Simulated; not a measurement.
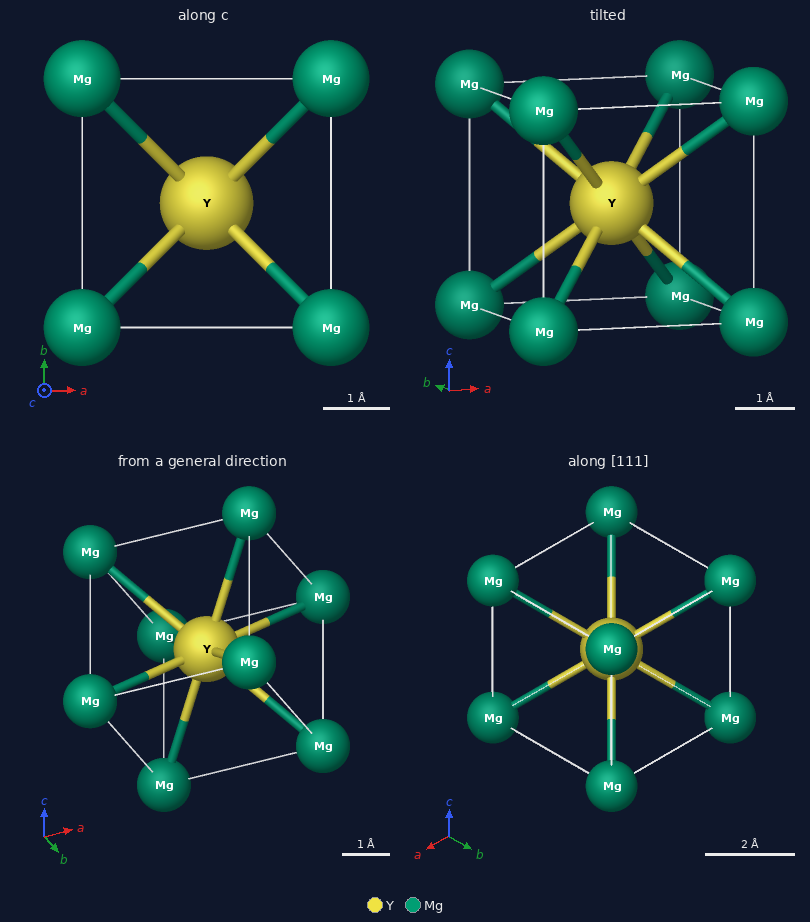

The crystal in a ball-and-stick representation, seen along the c axis, slightly off an axis, from a general direction and along [111]. Thin lines show the conventional unit cell, with boundary atoms drawn in all their periodic places.

**Which compound is drawn?**

YMg. The cell holds 1 Y, 1 Mg, counting shared atoms by their share.

**Lattice type?**

Primitive cubic.

**Assign the space group.**

Pm-3m (No. 221), with Y on 1b and Mg on 1a.

**Which textbook structure type do you recognise?**

Caesium chloride (CsCl, B2) type.

**Describe the environment of the Y atoms.**

Each Y has eight Mg in a cubic arrangement at about 3.3 Å.

**How do the bonded atoms link up through the crystal?**

The bonds build a three-dimensional framework.

The structure was taken from a structure as deposited in the Crystallography Open Database. Earlier steps of the study may have refined or changed the cell and positions. A calculation with the program used it as input.

The PBEsol single point behind this (2 atoms in its input) took 3 s on one thread (processor not recorded). Command: `dft run input.yaml --threads 1 --pin off --max-ram 1331MiB --backend cpu --events-out ev --progress --plain --runs-dir out`. The program was a development build.
